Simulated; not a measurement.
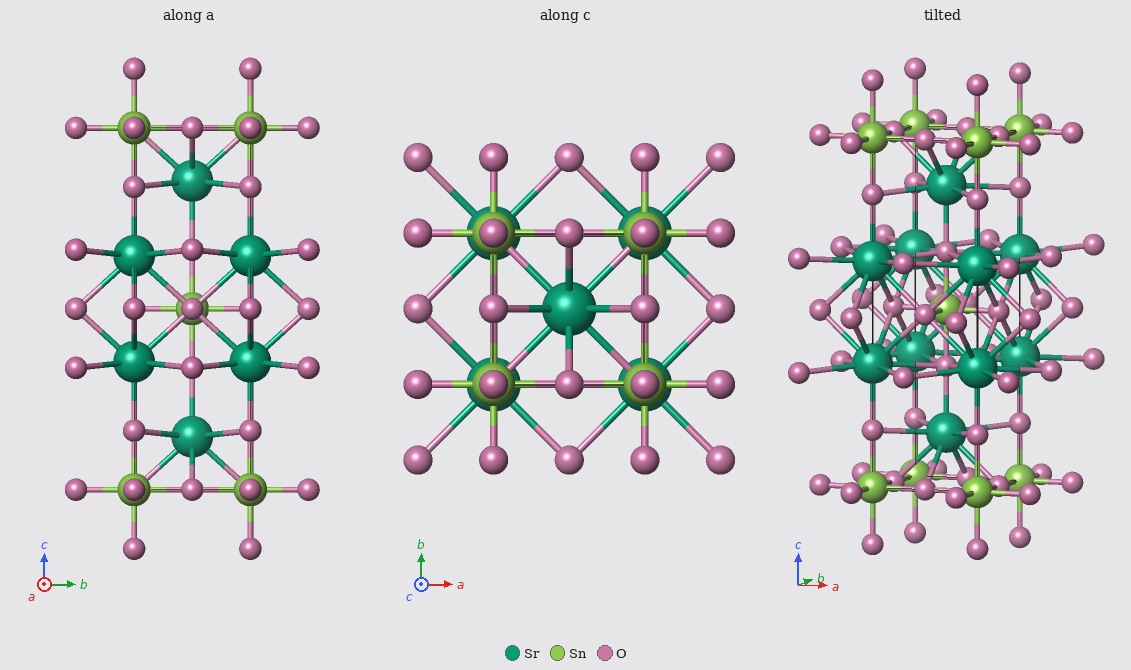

Structure drawing (ball-and-stick), viewed along the a axis, along the c axis and slightly off an axis. The lines enclose the conventional unit cell; boundary atoms appear with their images. A few atoms beyond the faces are included.

Counted as bonded: O–Sn up to 2.58 Å, O–Sr up to 3.24 Å (cut-off distances).

The composition is Sr$_{2}$SnO$_{4}$.

What is the name of this structure type?

K₂NiF₄ type.

How is Sr coordinated?

Nine O.

Is the bonded network molecular, chain-like, layered or three-dimensional?

With all bonds counted the structure is a three-dimensional framework. Leaving out the bonds to Sr, what remains is SnO4 layers parallel to (001).

Starting structure: a structure as deposited in the Crystallography Open Database. Earlier steps of the study may have refined or changed the cell and positions. An electronic-structure calculation with the program was run on it.

Time and hardware: the run behind this (7 atoms in its input) took 2.3 min of wall time on 4 threads of Intel Xeon Platinum 8259CL (Skylake/Cascade Lake), with a peak memory of 2.3 GiB. The host was shared, so the time is rough. The program was a development build.
